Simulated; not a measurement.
LaP

```yaml
crystal:
  lattice:
    - [6.13831, 0.00000, 0.00000]
    - [0.00000, 6.13831, 0.00000]
    - [0.00000, 0.00000, 6.13831]
  atoms:
    - { symbol: La, position: [0.00000, 0.00000, 0.00000] }
    - { symbol: La, position: [0.50000, 0.50000, 0.00000] }
    - { symbol: La, position: [0.50000, 0.00000, 0.50000] }
    - { symbol: La, position: [0.00000, 0.50000, 0.50000] }
    - { symbol: P, position: [0.50000, 0.00000, 0.00000] }
    - { symbol: P, position: [0.00000, 0.50000, 0.00000] }
    - { symbol: P, position: [0.00000, 0.00000, 0.50000] }
    - { symbol: P, position: [0.50000, 0.50000, 0.50000] }
```

Space group Fm-3m.

Method: Kohn-Sham DFT of a periodic cell, B3LYP, built-in PAW.

Q: What can the converged valence pseudo-density and electron localisation function tell about the bonding?

A: La–P (3.07 Å): ρ at the midpoint is about 0.22 e/Å³; the ELF peaks at about 0.85 in the valence shell of P, 0.9 Å from its nucleus, and drops to about 0.20 between the two atoms.

Q: Does the calculation give a band gap?

A: It is gapped, with a Kohn–Sham gap of 0.83 eV on the k-point mesh (the band edges may lie off the mesh, which would make the gap smaller).

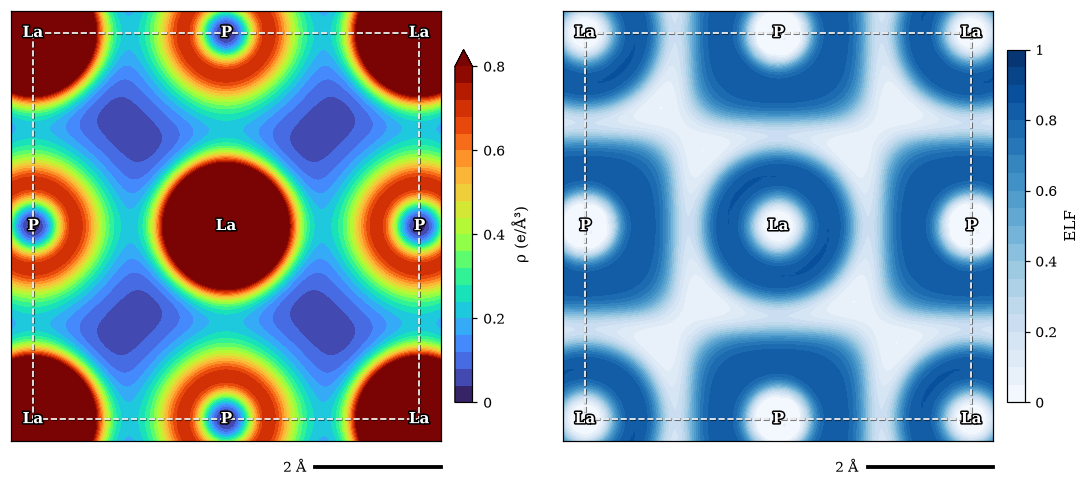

Computed valence pseudo-density and electron localisation function on the (001) plane of the conventional cell, in this order. 

In a PAW calculation such maps are meaningful between the atoms, not at the nuclei.

The B3LYP cell relaxation behind this (2 atoms in its input) took 22 s of wall time on 2 threads of AMD EPYC 9R45 (Zen 5), with a peak memory of 0.93 GiB. Launch command: `dft run input.yaml --threads 2 --pin off --max-ram 5632MiB --backend cpu --events-out ev --progress --plain --runs-dir out`. The host was shared, so the time is rough. The program was a development build.
